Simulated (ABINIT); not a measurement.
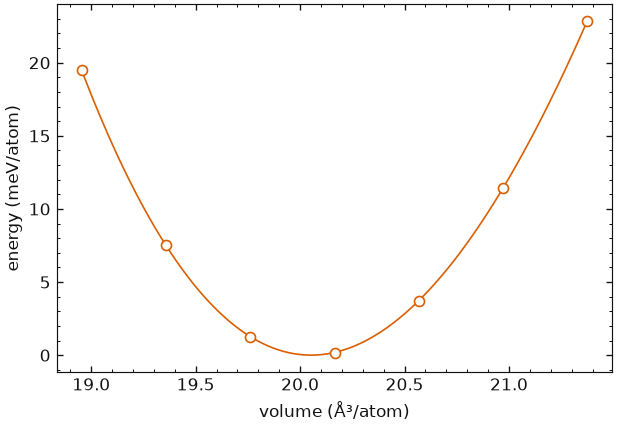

Plotted: energy against volume.

How it was computed, with ABINIT 10.8.3: plane-wave DFT, no spin polarisation; energies at scaled volumes of the given cell, shape and fractions fixed, counted from the fit's minimum, third-order Birch-Murnaghan fit. Level: PBEsol.

Question: For which of these solids was it computed?
A. Si, Fd-3m (No. 227)
B. TePb, Fm-3m (No. 225)
C. GaN, F-43m (No. 216)

Answer: A, Si: energy from 0.18 meV/atom to 22.85 meV/atom, V0 20.05 Å³/atom, B0 94 GPa. The others give: GaN, energy from −0.03 meV/atom to 24.95 meV/atom, V0 11.42 Å³/atom, B0 185 GPa; TePb, energy from 0.17 meV/atom to 18.74 meV/atom, V0 33.53 Å³/atom, B0 45.9 GPa.

For GaN, limits of the calculation: pressures at fixed basis lie under the slope of the energies; the cutoff is too low for a sound stress, which is left out.

For Si, limits of the calculation: pressures at fixed basis lie under the slope of the energies.

For TePb, limits of the calculation: pressures at fixed basis lie under the slope of the energies; spin-orbit coupling left out, heavy elements.

Run times: 3 timed runs behind this (PBEsol equation of state; inputs of 2 atoms) took 58 to 93 s of wall time each, on one thread of Arm Neoverse V1 or Arm Neoverse V2. Launch command: `abinit run.abi > log 2>&1`. The hosts were shared with other jobs, which can slow a run.
